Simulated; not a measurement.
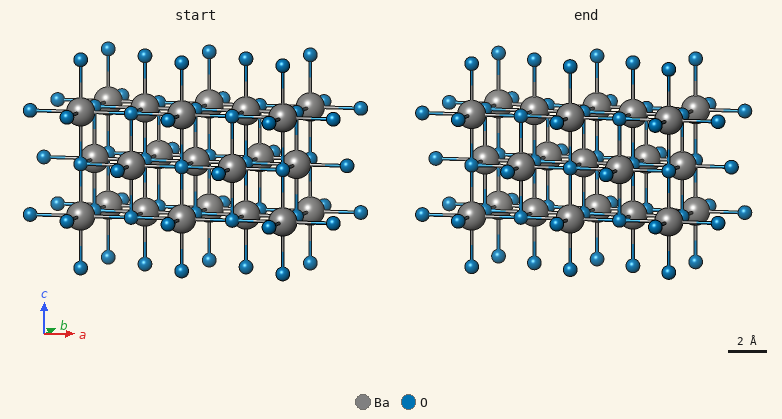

The structure of crystalline BaO (set up in Fm-3m) before (left) and after (right) a relaxation, at one scale.

A ball-and-stick model of the conventional cell (4 times the calculation's cell), repeated 2 × 1 × 1 with one cell outlined, seen slightly off an axis. Lengths and directions refer to the drawn axes.

Case: cell and atoms relaxed from 1.04 times the given volume.

The calculation used DFT, LDA, PAW with the program's default frozen-core files, scalar-relativistic. Settings: plane-wave cutoff 420 eV; k-point mesh 8 × 8 × 8; occupations fermi dirac; smearing width 0.02 eV; no spin polarisation; cell and atoms relaxed; force threshold 0.005 eV/Å; at most 80 steps.

What changed between the two?

Answer. Over 3 accepted moves (6 points after the start) the energy falls by 28.6 meV per atom. All forces vanish by symmetry, so only the cell relaxes. Pressure: −5.45 GPa at the start and −0.02 GPa at the end. The line search rejected the trial step at point 1 of the run. At 2 points the geometry stayed and the basis and grid were re-selected for the new cell (energy shift of 2.7 meV per atom at most each time). The atoms keep their places relative to the cell (all moves are under 0.005 Å). Cell: a = b = c 5.572 → 5.434 Å (−2.5 %). Volume −7.3 %. Near-neighbour distances that change, for instance: Ba–O 2.786 → 2.717 Å. The space group stays Fm-3m (No. 225).

The run behind this (2 atoms in its input) took 9.7 s on one thread (processor not recorded). The command was `dft run input.yaml --threads 1 --pin off --max-ram 2048MiB --backend cpu --events-out ev --progress --plain --runs-dir out`. The program was a development build.
